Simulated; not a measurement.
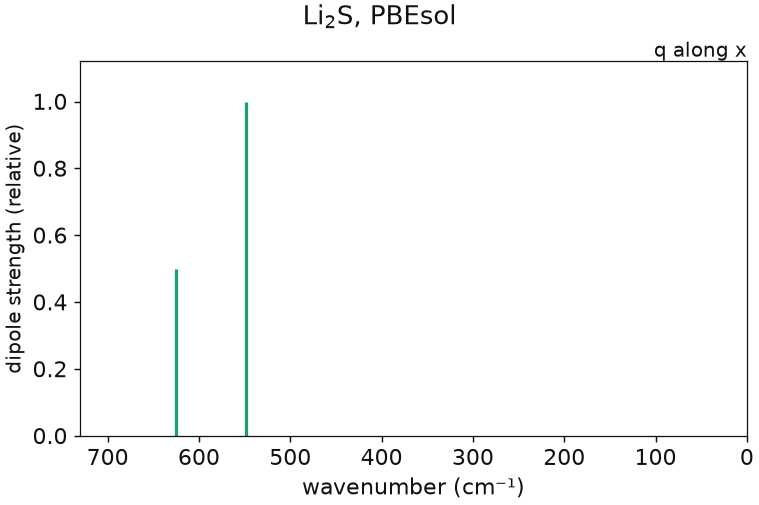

The picture above shows the polar optical modes, transverse and longitudinal, approaching the zone centre along x for Li₂S, space group Fm-3m (No. 225). The spectrum is scaled to its strongest line.

Structure:
```xyz
3
Lattice="0.0000 2.5412 2.5412 2.5412 0.0000 2.5412 2.5412 2.5412 0.0000" Properties=species:S:1:pos:R:3 pbc="T T T"
Li    1.2706    1.2706    1.2706
Li    3.8118    3.8118    3.8118
S     0.0000    0.0000    0.0000
```

Computed with an electronic-structure code: optical phonons of an insulator on the approach to the zone centre along x, y and z with the field of polar modes, imaginary frequencies are negative; plane waves with PAW datasets. Level: PBEsol, no spin polarisation.

wave cutoff 420 eV; k mesh 8×8×8; occupations fixed; pressure 25 GPa.

Question: Which of the stronger lines are transverse and which longitudinal?

Answer: The transverse (TO, twofold) lines lie at 548.6 and the longitudinal (LO) ones at 625.1 cm⁻¹, the same along x, y and z by the cubic symmetry.

Run time: the PBEsol phonon run behind this needed 43 s of wall time on one thread (processor not recorded). Launch command: `dft run input.yaml --threads 1 --pin off --max-ram 1228MiB --backend cpu --events-out ev --progress --plain --runs-dir out`. The program was a development build.
